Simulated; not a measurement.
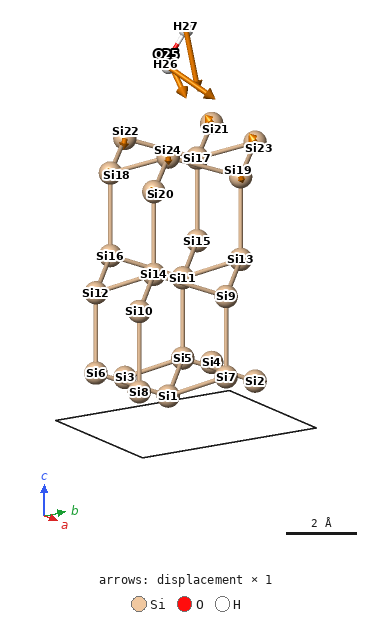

This is a constrained relaxation of a slab of composition Si$_{24}$H$_{2}$O (cut from the Fd-3m phase). The starting structure is drawn; orange arrows show the displacements, at their true length.

Style: ball-and-stick. Shown: the cell of the calculation, outlined in the plane, without the vacuum (origin shifted), slightly off an axis.

Case: 1 H2O a cell, tilted, over a top Si site. The slab is the (1 1 1) face of Si with H2O on it. 12 atoms are held fixed.

Level of theory: DFT PBE+D3(BJ), scalar-relativistic, plane waves, PAW.

Input
```yaml
crystal:
  lattice:
    - [7.6671877233, 0.0, 0.0]
    - [-3.8335938617, 6.639979344, 0.0]
    - [0.0, 0.0, 25.9382616316]
  atoms:
    - { symbol: Si, position: [0.6666666667, 0.3333333333, 0.3084246783] }
    - { symbol: Si, position: [0.6666666667, 0.8333333333, 0.3084246783] }
    - { symbol: Si, position: [0.1666666667, 0.3333333333, 0.3084246783] }
    - { symbol: Si, position: [0.1666666667, 0.8333333333, 0.3084246783] }
    - { symbol: Si, position: [0.5, 0.5, 0.3385935879] }
    - { symbol: Si, position: [0.5, 0.0, 0.3385935879] }
    - { symbol: Si, position: [0.0, 0.5, 0.3385935879] }
    - { symbol: Si, position: [0.0, 0.0, 0.3385935879] }
    - { symbol: Si, position: [0.0, 0.5, 0.4291003167] }
    - { symbol: Si, position: [0.0, 0.0, 0.4291003167] }
    - { symbol: Si, position: [0.5, 0.5, 0.4291003167] }
    - { symbol: Si, position: [0.5, 0.0, 0.4291003167] }
    - { symbol: Si, position: [0.8333333333, 0.6666666667, 0.4583435563] }
    - { symbol: Si, position: [0.8333333333, 0.1666666667, 0.4583435563] }
    - { symbol: Si, position: [0.3333333333, 0.6666666667, 0.4583435563] }
    - { symbol: Si, position: [0.3333333333, 0.1666666667, 0.4583435563] }
    - { symbol: Si, position: [0.3333333333, 0.6666666667, 0.5514406926] }
    - { symbol: Si, position: [0.3333333333, 0.1666666667, 0.5514406926] }
    - { symbol: Si, position: [0.8333333333, 0.6666666667, 0.5514406926] }
    - { symbol: Si, position: [0.8333333333, 0.1666666667, 0.5514406926] }
    - { symbol: Si, position: [0.1666666667, 0.8333333333, 0.5777785289] }
    - { symbol: Si, position: [0.1666666667, 0.3333333333, 0.5777785289] }
    - { symbol: Si, position: [0.6666666667, 0.8333333333, 0.5777785289] }
    - { symbol: Si, position: [0.6666666667, 0.3333333333, 0.5777785289] }
    - { symbol: O, position: [0.5691313684, 0.381835935, 0.6822766652] }
    - { symbol: H, position: [0.6666666667, 0.3333333333, 0.6795586727] }
    - { symbol: H, position: [0.6088201785, 0.4643107984, 0.7140829601] }
basis:
  ecutwfc: 420
kpoints:
  mp_grid: { grid: [3, 3, 1] }
hamiltonian:
  xc: pbe
  dispersion: d3bj
scf:
  occupations: { method: gaussian, width: 0.05 }
output:
  forces: true
  eigenvalues: true
  write_density: true
  write_potential: true
  elf: true
  volumetric_format: npy
relax:
  adjacent_minimum: "off"
  f_tol: 0.04
  max_steps: 100
  constraints: [{ sites: [0, 1, 2, 3, 4, 5, 6, 7, 8, 9, 10, 11] }]
efield:
  axis: 3
  dipole_correction: true
  ramp_width: 0.04
```

Run as
```bash
dft run input.yaml --threads 2 --pin off --max-ram 5120MiB --backend cpu --events-out ev --progress --plain --runs-dir out
```

Question: What happened in the run?

Answer: After 20 accepted moves (22 points after the start) the energy has fallen by 0.786 eV per cell of the calculation. Largest force component left free by the constraints: 0.73 eV/Å at the start, 0.025 eV/Å at the end. The line search rejected the trial steps at points 1, 19 of the run, counted from 0. H27 moves most: 1.84 Å at 11° to the normal (−c side). By element the largest moves are H 1.84 Å, O 1.41 Å, Si 0.35 Å. The cell stays as it was. Near-neighbour distances that change, for instance: Si24–O25 2.885 → 1.984 Å, Si13–Si19 2.415 → 2.327 Å, Si18–Si21 2.316 → 2.368 Å, Si10–Si13 2.340 → 2.300 Å. New near contacts form: Si24–O25 (2.88 → 1.98 Å). Bond angles that change, for instance: Si16–Si18–Si22 107.2° → 94.0°, Si18–Si21–Si19 111.7° → 99.3°, Si13–Si19–Si21 107.2° → 119.4°.

Limits of the set-up: the periodic images lie only 7.7 Å apart, so the values are limited by the cell's size.

Cost: the PBE+D3(BJ) relaxation behind this (27 atoms in its input) took 17 min of wall time on 2 threads of Arm Neoverse V1, with a peak memory of 1.7 GiB. The host was shared, and the program was a development build.
